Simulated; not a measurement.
# NaMg₈O₈: nudged elastic band (part 3 of 3)

The same run, continued: NaMg₈O₈ (defect cell, 17 atoms in the cell); DFT LDA, scalar-relativistic, plane waves, PAW, PAW set soft_1, spin-polarised; cutoff 420 eV, 2×2×2 k-mesh, Gaussian smearing of 0.02 eV, collinear spins. The structure derives from an entry of the Crystallography Open Database. It belongs to a series of runs on one base structure; here: band between the two ends.

Geometry of the input (Å; fractional positions):
```
0.0000  4.2930  4.2930
4.2930  0.0000  4.2930
4.2930  4.2930  0.0000
Mg 0.0019  0.0016  -0.0059
O  0.2433  0.2431  0.2698
Mg 0.0019  0.0016  0.5014
O  0.2433  0.2430  0.7428
Mg -0.0492  0.5162  0.0160
O  0.2456  0.7513  0.2510
Mg 0.0019  0.4943  0.5014
O  0.2433  0.7701  0.7428
Mg 0.5165  -0.0495  0.0160
O  0.7516  0.2453  0.2510
Mg 0.4946  0.0016  0.5014
O  0.7703  0.2431  0.7428
Mg 0.5165  0.5162  0.0159
O  0.7516  0.7513  0.2510
Mg 0.5165  0.5162  0.4502
O  0.7516  0.7513  0.7450
Na 0.3751  0.3748  0.8745
```

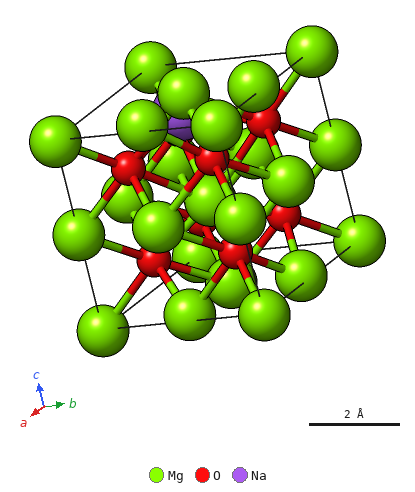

Fig. 1: The input geometry (ball-and-stick view of the cell of the calculation, seen slightly off an axis). An atom can appear more than once, as a periodic image.

**Output, continued**
```
  k-point 2 ↑: bands = ["-64.6395", "-64.4015", "-63.8638", "-63.8638", "-63.8280", "-63.8280", "-63.3257", "-62.8272", "-42.5303", "-32.4064", "-32.0079", "-31.9508", "-31.9344", "-31.7622", "-31.7558", "-31.3351", "-31.3335", "-31.3004", "-31.2999", "-31.2891", "-31.2887", "-31.2853", "-31.2850", "-31.2546", "-31.2546", "-31.2523", "-31.2520", "-30.7883", "-30.7829", "-30.7343", "-30.3290", "-30.2657", "-30.2401", "-15.5908", "-14.9653", "-14.9236", "-8.5338", "-8.3285", "-7.6939", "-7.6829", "-7.5885", "-7.5397", "-7.5021", "-7.3770", "3.7624", "3.9677", "4.1122", "4.1404", "4.2134", "4.4533", "5.0679", "5.2528", "5.7209", "5.7927", "5.8605", "6.0407", "6.0656", "6.1016", "6.6756", "6.7398", "6.7968", "6.8041", "6.8710", "6.9994", "7.3704", "7.4453", "7.4774", "7.5275", "13.5656", "14.3035", "15.6546", "16.2814", "16.5602", "16.7782", "16.9016", "17.3527", "18.0239", "18.1499", "18.4583", "18.4731", "18.6349", "18.7141", "19.4656", "19.6819", "19.8354", "20.4101"]
  k-point 7 ↓: bands = ["-64.6396", "-64.4014", "-63.8638", "-63.8638", "-63.8280", "-63.8280", "-63.3257", "-62.8272", "-42.5306", "-32.3768", "-32.0079", "-31.9786", "-31.9372", "-31.7621", "-31.7555", "-31.3329", "-31.3318", "-31.2977", "-31.2971", "-31.2912", "-31.2909", "-31.2905", "-31.2899", "-31.2577", "-31.2570", "-31.2470", "-31.2468", "-30.7884", "-30.7830", "-30.7353", "-30.3290", "-30.2659", "-30.2389", "-15.5871", "-14.9678", "-14.9236", "-8.4743", "-8.3024", "-7.7892", "-7.6426", "-7.6083", "-7.5379", "-7.4848", "-7.4170", "3.8270", "3.8887", "4.0216", "4.0867", "4.3536", "4.4285", "5.0825", "5.2471", "5.3777", "5.6746", "5.7415", "6.1430", "6.2117", "6.3900", "6.7131", "6.8025", "6.8382", "6.8609", "6.8979", "7.0485", "7.3273", "7.4060", "7.4918", "7.6103", "13.6072", "14.1343", "15.7075", "16.2362", "16.4146", "16.8478", "17.0080", "17.0416", "17.6916", "17.9418", "18.4598", "18.5247", "19.0894", "19.1414", "19.2314", "19.4227", "19.7093", "19.7504"]
this run last wrote the band of iteration 30 to [file]
--- NEB band (9 images, 30 band iterations, 1912 SCF iterations) ---
  forward barrier  = 0.649291 eV
  backward barrier = 0.649271 eV
  lagrangian_above_aufbau_ev (what the smearing adds, to first order; not taken off the barriers): saddle image -0.002824 eV, end points -0.004476 and -0.004469 eV
  climbing image's point = of a kind that is not told: the force calls were inconclusive, a negative curvature could not be distinguished from the path's own, the only one lies far off the path, or fixed occupations may fill a level only in part (lowest curvatures found: -1.94 and 0.08 eV/Å²)
  energies are F+E_penalty+E_count in eV, relative to image 0
  image     s (Å)  Δ vs image 0  max|band force component| (eV/Å)     M (μB)  M_abs (μB)
      0    0.0000      0.000000                                 —    +0.0000      0.0000
      1    0.7543      0.257695                          1.670e-2    +0.0000      0.0000
      2    1.5084      0.288946                          2.650e-2    +0.0000      0.0000
      3    2.2624      0.150323                          2.577e-2    +0.0000      0.0000
  *   4    3.0163      0.649291                          2.643e-2    +0.0000      0.0000
      5    3.7702      0.150377                          2.529e-2    +0.0000      0.0000
      6    4.5240      0.288944                          2.805e-2    +0.0000      0.0000
      7    5.2781      0.257734                          1.678e-2    +0.0000      0.0000
      8    6.0323      0.000020                                 —    +0.0000      0.0000
  climbing-image geometry (image 4):
  cell:  # Å, volume = 158.2387 Å³
    - [0.0, 4.293, 4.293]
    - [4.293, 0.0, 4.293]
    - [4.293, 4.293, 0.0]
  atoms:
    - { symbol: Mg, position: [-0.013901241048632116, 0.014119137122936004, 0.00027280111864936034] }
    - { symbol: O, position: [0.20584394133052167, 0.2943148443560143, 0.2790174224045917] }
    - { symbol: Mg, position: [-0.013356911143755848, 0.01718168544582268, 0.49764862552699757] }
    - { symbol: O, position: [0.20754454563182362, 0.29261389503644103, 0.7159868102057138] }
    - { symbol: Mg, position: [0.017546697846849618, 0.48260342143674617, -0.00947899894192597] }
    - { symbol: O, position: [0.262484429155423, 0.7791678472008093, 0.2289765870534869] }
    - { symbol: Mg, position: [-0.025788445838605067, 0.525937062453125, 0.49813199592520996] }
    - { symbol: O, position: [0.23375689483240508, 0.7539868034632788, 0.7552527641176094] }
    - { symbol: Mg, position: [0.6563568273175964, -0.15618666807916637, 0.004329378523306282] }
    - { symbol: O, position: [0.7461686588607289, 0.2664008137905324, 0.24283987220872516] }
    - { symbol: Mg, position: [0.4710231047441571, 0.02913794086479693, 0.5011369683949926] }
    - { symbol: O, position: [0.7210018917069942, 0.2376785164626975, 0.7704623446971695] }
    - { symbol: Mg, position: [0.482973656160256, 0.5135241505912769, 0.0013163990563908046] }
    - { symbol: O, position: [0.7276376835867084, 0.7725228832838009, 0.2932439609432733] }
    - { symbol: Mg, position: [0.4860360742101521, 0.5140689742285138, 0.5003248107820855] }
    - { symbol: O, position: [0.7342586366369925, 0.7659009300814892, 0.7153198333677416] }
    - { symbol: Na, position: [0.35593893601038246, 0.14423448226088703, 0.9978198346159828] }
```

**The last band as extended XYZ (Å, eV, eV/Å)**
```
17
Lattice="0.0000 4.2930 4.2930 4.2930 0.0000 4.2930 4.2930 4.2930 0.0000" Properties=species:S:1:pos:R:3:forces:R:3 image=0 energy=-21137.51827
Mg   -0.0185   -0.0173    0.0151    0.0056   0.0058  -0.0060
O     2.2017    2.2028    2.0881    0.0044   0.0045  -0.0046
Mg    2.1594    2.1605    0.0152   -0.0061  -0.0059  -0.0058
O     4.2322    4.2333    2.0879   -0.0044  -0.0044  -0.0043
Mg    2.2847   -0.1429    2.0048   -0.0016   0.0023   0.0022
O     4.3030    2.1320    4.2796   -0.0206   0.0203   0.0204
Mg    4.2745    2.1605    2.1303    0.0056  -0.0061   0.0059
O     6.4947    4.2334    4.3504    0.0044  -0.0046   0.0045
Mg   -0.1441    2.2859    2.0048    0.0026  -0.0019   0.0023
O     2.1308    4.3042    4.2796    0.0202  -0.0206   0.0204
Mg    2.1594    4.2756    2.1303   -0.0063   0.0057   0.0058
O     4.2323    6.4959    4.3505   -0.0046   0.0043   0.0044
Mg    2.2846    2.2858    4.4335   -0.0014  -0.0016  -0.0018
O     4.3030    4.3041    6.4518   -0.0205  -0.0204  -0.0203
Mg    4.1489    4.1501    4.4336    0.0028   0.0026  -0.0022
O     6.4238    6.4249    6.4518    0.0203   0.0204  -0.0205
Na    5.3633    5.3645    3.2192   -0.0005  -0.0003  -0.0001
17
Lattice="0.0000 4.2930 4.2930 4.2930 0.0000 4.2930 4.2930 4.2930 0.0000" Properties=species:S:1:pos:R:3:forces:R:3 image=2 energy=-21137.22932
Mg    0.0565   -0.0924    0.0642    0.0310  -0.0228   0.0076
O     2.3766    2.0891    2.1713    0.0314  -0.0454   0.0538
Mg    2.2347    2.0866    0.0642    0.0219  -0.0327   0.0062
O     4.3466    4.0573    2.1707    0.0421  -0.0343   0.0549
Mg    2.1367    0.0058    2.1957   -0.0708   0.0701   0.0705
O     4.4148    2.0194    4.2548    0.0528  -0.0503   0.0165
Mg    4.3823    2.0531    2.2122    0.0375  -0.0361   0.0158
O     6.4367    4.2911    4.2673    0.0435  -0.0428   0.0415
Mg   -0.5660    2.7128    1.5193   -0.1956   0.1793  -0.1142
O     2.2829    4.1533    4.3949    0.0544  -0.0544   0.0646
Mg    2.2345    4.2005    2.1753    0.0162  -0.0133   0.0325
O     4.3445    6.3841    4.5091    0.0384  -0.0384   0.0156
Mg    2.1253    2.0677    4.2490   -0.0631  -0.0744  -0.0682
O     4.3965    4.2797    6.5248    0.0727  -0.0009   0.0531
Mg    4.3673    4.3115    4.2480    0.0765   0.0646  -0.0727
O     6.4518    6.3324    6.5225    0.0033  -0.0694   0.0540
Na    4.8144    5.9117    2.6571   -0.1924   0.2011  -0.2316
17
Lattice="0.0000 4.2930 4.2930 4.2930 0.0000 4.2930 4.2930 4.2930 0.0000" Properties=species:S:1:pos:R:3:forces:R:3 image=3 energy=-21137.36794
Mg    0.0749   -0.1235   -0.0035   -0.0014  -0.0939  -0.0015
O     2.4199    2.0704    2.1824   -0.0808  -0.0115   0.0205
Mg    2.2653    2.0654    0.0091    0.0813   0.0038  -0.0196
O     4.3450    4.0091    2.1845    0.0296   0.0816   0.0207
Mg    1.9647    0.1407    2.2708   -0.0228   0.1018   0.1213
O     4.3417    2.0957    4.4324    0.0460  -0.0482  -0.1489
Mg    4.4202    2.0074    2.1666    0.0195   0.0017   0.0054
O     6.4918    4.2342    4.2921   -0.0050   0.0069   0.0305
Mg   -0.8209    2.9893    1.6570   -0.1616   0.0924  -0.7468
O     2.3005    4.1358    4.4840    0.1541  -0.1500   0.1212
Mg    2.2978    4.1464    2.1502    0.0126  -0.0157  -0.0153
O     4.3873    6.3426    4.3314    0.0729  -0.0721   0.3422
Mg    2.1555    2.0090    4.2340   -0.0983  -0.0817  -0.0745
O     4.6088    4.3056    6.5122   -0.0343  -0.1067   0.0727
Mg    4.4278    4.2911    4.2381    0.0858   0.0972  -0.1017
O     6.4287    6.1583    6.5095    0.1156  -0.0213   0.0647
Na    4.7282    5.9916    2.2863   -0.2134   0.2156   0.3089
17
Lattice="0.0000 4.2930 4.2930 4.2930 0.0000 4.2930 4.2930 4.2930 0.0000" Properties=species:S:1:pos:R:3:forces:R:3 image=5 energy=-21137.36789
Mg    0.1349   -0.0014    0.0562    0.0861   0.0972   0.1019
O     2.4201    2.0710    2.1120   -0.0809  -0.0115  -0.0207
Mg    2.1556    2.0096    0.0603   -0.0983  -0.0819   0.0748
O     4.3452    4.0097    2.1099    0.0297   0.0818  -0.0208
Mg    1.9648    0.1415    2.0237   -0.0229   0.1016  -0.1218
O     4.3875    2.0502    4.2560    0.0729  -0.0721  -0.3428
Mg    4.4203    2.0080    2.1278    0.0195   0.0017  -0.0053
O     6.5936    4.1364    4.1034    0.1542  -0.1502  -0.1212
Mg   -0.8208    2.9899    2.6372   -0.1613   0.0923   0.7470
O     2.1990    4.2348    4.2954   -0.0050   0.0070  -0.0303
Mg    2.2979    4.1470    2.1441    0.0128  -0.0159   0.0154
O     4.3418    6.3894    4.1550    0.0460  -0.0483   0.1486
Mg    2.2655    2.0660    4.2853    0.0812   0.0040   0.0195
O     4.6090    4.3062    6.3682   -0.0346  -0.1065  -0.0728
Mg    4.3680    4.1701    4.2978   -0.0016  -0.0938   0.0015
O     6.4289    6.1587    6.3709    0.1154  -0.0209  -0.0647
Na    4.7283    5.9922    2.0079   -0.2132   0.2155  -0.3082
17
Lattice="0.0000 4.2930 4.2930 4.2930 0.0000 4.2930 4.2930 4.2930 0.0000" Properties=species:S:1:pos:R:3:forces:R:3 image=6 energy=-21137.22932
Mg    0.0746    0.0197    0.0464    0.0762   0.0651   0.0724
O     2.3770    2.0904    2.1231    0.0315  -0.0455  -0.0537
Mg    2.1256    2.0690    0.0454   -0.0634  -0.0740   0.0678
O     4.3469    4.0585    2.1237    0.0422  -0.0344  -0.0548
Mg    2.1370    0.0071    2.0986   -0.0701   0.0696  -0.0699
O     4.3447    2.0924    4.0784    0.0387  -0.0385  -0.0158
Mg    4.3825    2.0543    2.0822    0.0377  -0.0363  -0.0155
O     6.5762    4.1545    4.1924    0.0543  -0.0543  -0.0647
Mg   -0.5658    2.7140    2.7750   -0.1961   0.1798   0.1127
O     2.1439    4.2924    4.3201    0.0437  -0.0430  -0.0414
Mg    2.2348    4.2017    2.1192    0.0159  -0.0130  -0.0333
O     4.4151    6.3136    4.3324    0.0531  -0.0507  -0.0148
Mg    2.2350    2.0879    4.2302    0.0221  -0.0332  -0.0059
O     4.3968    4.2810    6.3555    0.0724  -0.0012  -0.0530
Mg    4.3498    4.2018    4.2302    0.0315  -0.0231  -0.0073
O     6.4520    6.3336    6.3579    0.0036  -0.0691  -0.0540
Na    4.8148    5.9128    1.6374   -0.1932   0.2018   0.2313
17
Lattice="0.0000 4.2930 4.2930 4.2930 0.0000 4.2930 4.2930 4.2930 0.0000" Properties=species:S:1:pos:R:3:forces:R:3 image=8 energy=-21137.51825
Mg   -0.1435   -0.1403   -0.1391    0.0022   0.0017   0.0014
O     2.2022    2.2052    2.2063    0.0054   0.0056   0.0056
Mg    2.2852    2.2884   -0.1391   -0.0011  -0.0017   0.0012
O     4.2328    4.2357    2.2063   -0.0056  -0.0055   0.0056
Mg    2.2852   -0.1403    2.2896   -0.0013   0.0016  -0.0021
O     4.2328    2.2052    4.2369   -0.0056   0.0056  -0.0055
Mg    4.2750    2.1630    2.1641    0.0076  -0.0078  -0.0076
O     6.4243    4.3067    4.3078    0.0208  -0.0210  -0.0209
Mg   -0.1436    2.2885    2.2897    0.0026  -0.0023  -0.0026
O     2.2022    4.2359    4.2370    0.0054  -0.0055  -0.0055
Mg    2.1600    4.2779    2.1642   -0.0082   0.0079  -0.0076
O     4.3036    6.4274    4.3078   -0.0210   0.0209  -0.0207
Mg    2.1601    2.1631    4.2791   -0.0081  -0.0077   0.0081
O     4.3036    4.3066    6.4286   -0.0209  -0.0207   0.0209
Mg    4.2749    4.2779    4.2791    0.0075   0.0080   0.0081
O     6.4243    6.4274    6.4285    0.0207   0.0209   0.0210
Na    5.3639    5.3670    1.0752   -0.0004   0.0001   0.0004
```

The LDA path search behind this (17 atoms in its input) took 13 min of wall time on 2 threads of Arm Neoverse V1, with a peak memory of 1.2 GiB. Launch command: `dft run input.yaml --threads 2 --pin off --max-ram 5120MiB --backend cpu --events-out ev --progress --plain --runs-dir out`. The host was shared, and the program was a development build.
